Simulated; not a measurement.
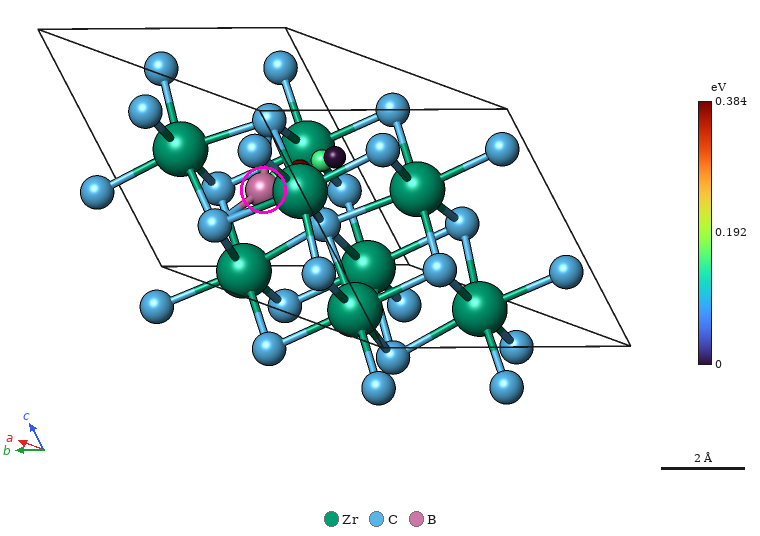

A nudged-elastic-band calculation for a defect cell of composition Zr8BC8 (17 atoms in the cell). Images are numbered from 0 (start) to 4 (end). The start is drawn whole; smaller spheres mark the moving atoms (B) in the later images, joined by lines and coloured by the energy of the image relative to the start. The picture is a ball-and-stick view of the reduced simulation cell (origin moved), seen from a free direction. The moving atom is ringed, with any periodic copies. Lengths and directions refer to the drawn axes. Bonds to atoms that aren't drawn are left out.

All numbers below come from DFT PBE, scalar-relativistic, plane waves, PAW. Run with plane-wave cutoff 420 eV; k-point mesh 4 × 4 × 4; Gaussian smearing 0.1 eV; 3 movable images; climbing image.

Question: What moves, how far, and at what cost in energy?

Answer: The B atom travels furthest, 1.95 Å from end to end, along [−1 −1 1], on a path that bends up to 0.25 Å away from the straight line. At the highest image its nearest neighbour (C) is 1.51 Å away, against 1.73 Å at the start, and the surrounding atoms stand up to 0.26 Å off the mean of their end positions. Breaking: B–C (1.73 → 3.68 Å). Forming: B–C (3.68 → 1.73 Å). The two ends have the same energy, and the highest point, image 2, lies 0.38 eV above the start. The band converged in 8 iterations. The largest component of the band force went from 11 to 0.01 eV/Å. The climbing image converged on the top of the path. Its curvatures weren't checked.

Limits of the set-up: the periodic images lie only 6.7 Å apart, so the values are limited by the cell's size.

Cost: 6.7 min on 4 threads of Arm Neoverse V2 (shared host), peak memory 2.2 GiB.
